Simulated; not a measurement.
## Electronic structure of InAgSe2 in real space

```cif
data_structure
_symmetry_space_group_name_H-M 'P 1'
_symmetry_Int_Tables_number 1
_cell_length_a 6.1946
_cell_length_b 6.1946
_cell_length_c 12.0700
_cell_angle_alpha 90.000
_cell_angle_beta 90.000
_cell_angle_gamma 90.000
_cell_volume 463.17
loop_
_atom_site_label
_atom_site_type_symbol
_atom_site_fract_x
_atom_site_fract_y
_atom_site_fract_z
_atom_site_occupancy
In1 In 0.00000 0.00000 0.50000 1
In2 In 0.50000 0.50000 0.00000 1
In3 In 0.50000 0.00000 0.25000 1
In4 In 0.00000 0.50000 0.75000 1
Ag1 Ag 0.00000 0.00000 0.00000 1
Ag2 Ag 0.50000 0.50000 0.50000 1
Ag3 Ag 0.00000 0.50000 0.25000 1
Ag4 Ag 0.50000 0.00000 0.75000 1
Se1 Se 0.25376 0.25000 0.12500 1
Se2 Se 0.75376 0.75000 0.62500 1
Se3 Se 0.75000 0.24624 0.37500 1
Se4 Se 0.25000 0.74624 0.87500 1
Se5 Se 0.24624 0.25000 0.62500 1
Se6 Se 0.74624 0.75000 0.12500 1
Se7 Se 0.25000 0.75376 0.37500 1
Se8 Se 0.75000 0.25376 0.87500 1
```

Space group I-42d.

Level of theory: DFT PBE, scalar-relativistic, plane waves, PAW.

Core electrons are frozen (PAW), and the valence fields are smoothed inside the atomic spheres.

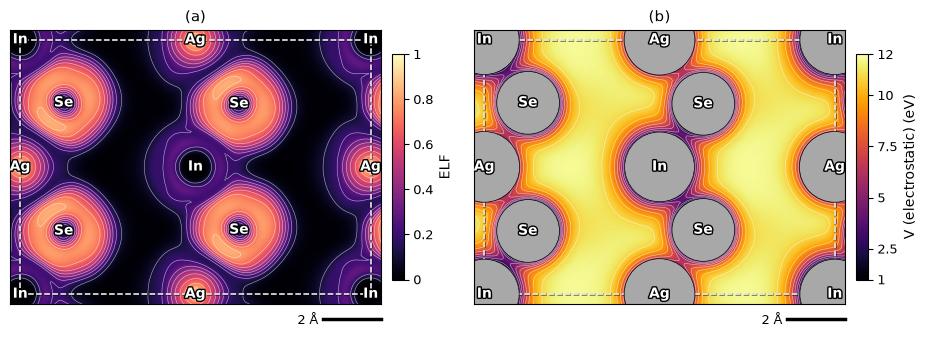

Figure 1. (a) electron localisation function; (b) electrostatic potential energy of an electron on the (11̄0) plane of the conventional cell. Grey discs cover the atomic cores in the potential map.

### What do the fields say about this system?

- The plane passes through In, Ag and Se nuclei.
- In–Se (2.65 Å): the ELF is about 0.50 at the midpoint.
- Ag–Se (2.67 Å): the ELF is about 0.30 at the midpoint and 0.15 at its lowest between the atoms.
- The features right at Ag lie inside the PAW spheres, where the map follows smoothed inner orbitals and isn't to be read closely.
- Outside the cores the potential energy rises away from the atoms and is highest about 2.6 Å from the nearest atoms; its zero is arbitrary.

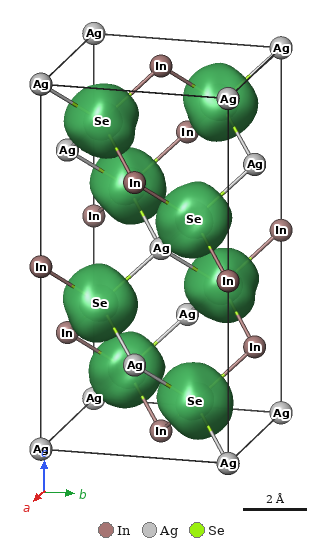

Figure 2. Isosurface of the ELF at 0.7 (green), seen slightly off an axis. Only the valence region is drawn (cores and ρ < 0.01 e/Å³ removed). Sticks mark near contacts.

### Identify the bonds, lone pairs and shells in this picture.

The ELF exceeds this value in eight regions wrapped around Se (the valence shell of each), counted in one cell of 16 atoms. Regions shared between cells count once.

Cost: a run of the PBE cell relaxation behind this (8 atoms in its input) took 1.7 min on 4 threads of Arm Neoverse V1, with a peak memory of 1.2 GiB. Command: `dft run input.yaml --threads 4 --pin off --max-ram 10240MiB --backend cpu --events-out ev --progress --plain --runs-dir out`. The host was shared, and the program was a development build.
